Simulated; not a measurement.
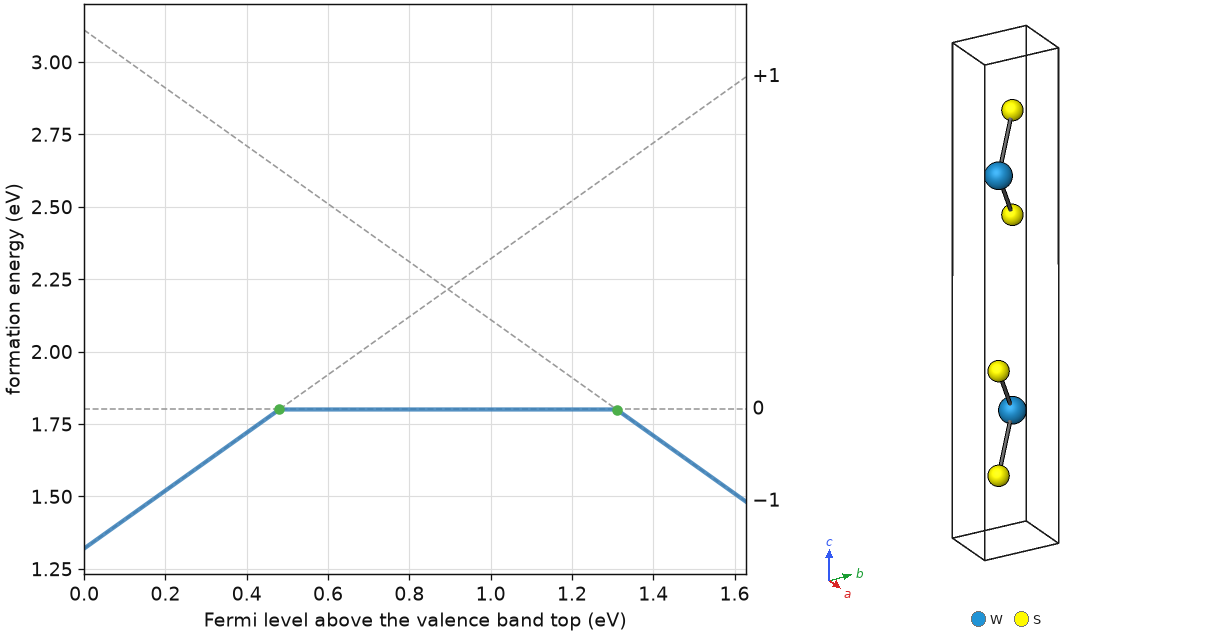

Plotted: formation energy of each charge state against the Fermi level for substitution (removed W, added Mn) in WS₂. The thick line follows the lowest charge state; the axis spans the host's computed gap. The cell is drawn beside the plot.

Structure:
```xyz
6
Lattice="3.1878 0.0000 0.0000 -1.5939 2.7607 0.0000 0.0000 0.0000 14.8713" Properties=species:S:1:pos:R:3 pbc="T T T"
W     0.0000    1.8405    3.7178
W     1.5939    0.9202   11.1535
S     0.0000    1.8405    9.5831
S     1.5939    0.9202    2.1474
S     0.0000    1.8405   12.7239
S     1.5939    0.9202    5.2882
```

Method: charge states of a point defect in a periodic supercell, each relaxed, energies over the elements' standard states with the Fermi level at the host's valence band top, point-charge and potential alignment terms added, no band filling term, levels over that top; plane waves with PAW datasets; energies extrapolated to zero smearing. Level: PBE, allowed.

host atoms in supercell 42; wave cutoff 420 eV; k mesh 2×2×2; occupations Gaussian; smearing width 0.01 eV; k shift (0, 0, 0) (mesh steps); start displacement 0 Å; defect kind substitution; removed element W; added element Mn; defect place (0.3333, 0.6667, 0.25) (fraction of the host cell vector); host gap 1.628 eV; static dielectric xx yy zz (11.65, 11.65, 3.25).

> Where do the charge transition levels lie?

The stable charge changes at 0.48 eV (+1/0) and 1.31 eV (0/−1) above the valence band top.

> Which charge is stable in p-type, intrinsic and n-type conditions?

The lowest state is +1 at the valence band top, 0 at mid-gap and −1 at the conduction band bottom, 1.63 eV higher.

> What is the formation energy at mid-gap?

With the Fermi level at mid-gap the formation energy is 1.8 eV against the elements' standard states.

Caveats: another magnetic order may lie lower; bands touch, and spin-orbit coupling could open a gap; charged cell in a neutralising background; coarse k mesh; fractional moment from partly filled bands; narrow smearing for a metal; small supercell; starting moments lost; symmetry that the supercell leaves at the site kept.

Wall time of the runs with 42 atoms in the input, where recorded: PBE single point, 21 s; PBE relaxation (2 runs), 4.7 to 6.5 min each. They ran on 4 threads of Arm Neoverse V1. Launch command: `dft run input.yaml --threads 4 --pin off --max-ram 6144MiB --backend cpu --events-out ev --progress --plain --runs-dir out`. The times give a sense of scale, and aren't a controlled comparison. The machines were shared, and the program was a development build.
